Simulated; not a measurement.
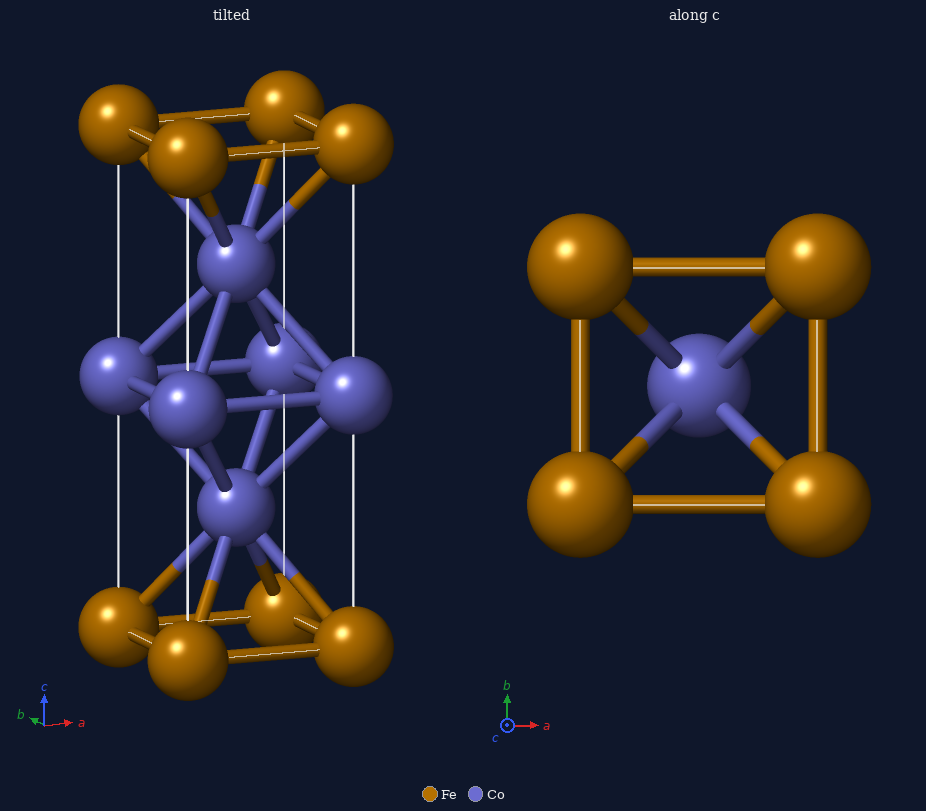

This ball-and-stick model is shown slightly off an axis and along the c axis. The edges of the conventional unit cell are marked. Cell: a = 2.50 Å, b = 2.50 Å, c = 7.14 Å, α = 90.00°, β = 90.00°, γ = 90.00°.

The structure was taken from a structure listed in the Materials Project. Earlier steps of the study may have refined or changed the cell and positions. The program was used for an electronic-structure calculation on it.

Give a description of the structure.

Answer. The material is FeCo3. Space group: P4/mmm (No. 123). Lattice: primitive tetragonal. With Z = 1, the cell contains 1 Fe, 3 Co. Each Fe atom is coordinated by eight Co and four Fe in a cuboctahedral arrangement (about 2.5 Å to Co, 2.5 Å to Fe). Co takes two kinds of site: 2h with eight Co and four Fe in a cuboctahedral arrangement (about 2.5 Å to Co, 2.5 Å to Fe); 1b with twelve Co in a cuboctahedral arrangement at about 2.5 Å. The bonds build a three-dimensional framework.

The calculation used DFT PBE, scalar-relativistic, plane waves, PAW, with plane waves up to 420 eV, k-grid 16×16×6, Gaussian smearing of 0.1 eV, collinear spins.

Which atoms carry magnetic moments in this run, and how do they order?

Answer. The state reached is ferromagnetic. Sizes: Fe 2.6 μB and Co 1.7 μB; net moment 7.4 μB in the run's cell of 4 atoms.

What is the band gap, if any?

Answer. No gap: in this calculation bands cross the Fermi level.

Predict the Bader charges.

Answer. Fe +0.15 e; Co -0.07 to 0.00 e.

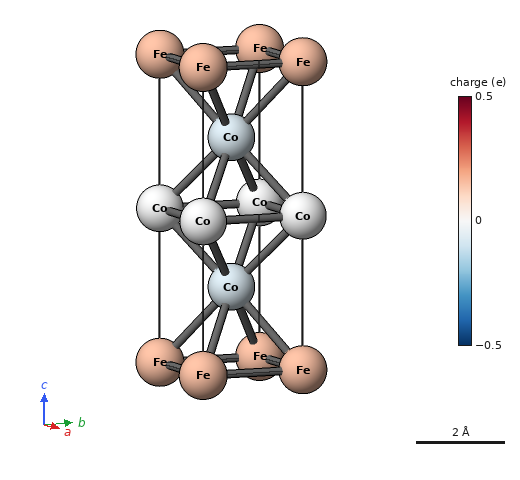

The atoms coloured by those charges. The run's cell of 4 atoms is drawn.

Is the structure relaxed at this level of theory?

Answer. Yes. All forces vanish to within 0.01 eV/Å. The pressure is 0.0 GPa, close to zero.
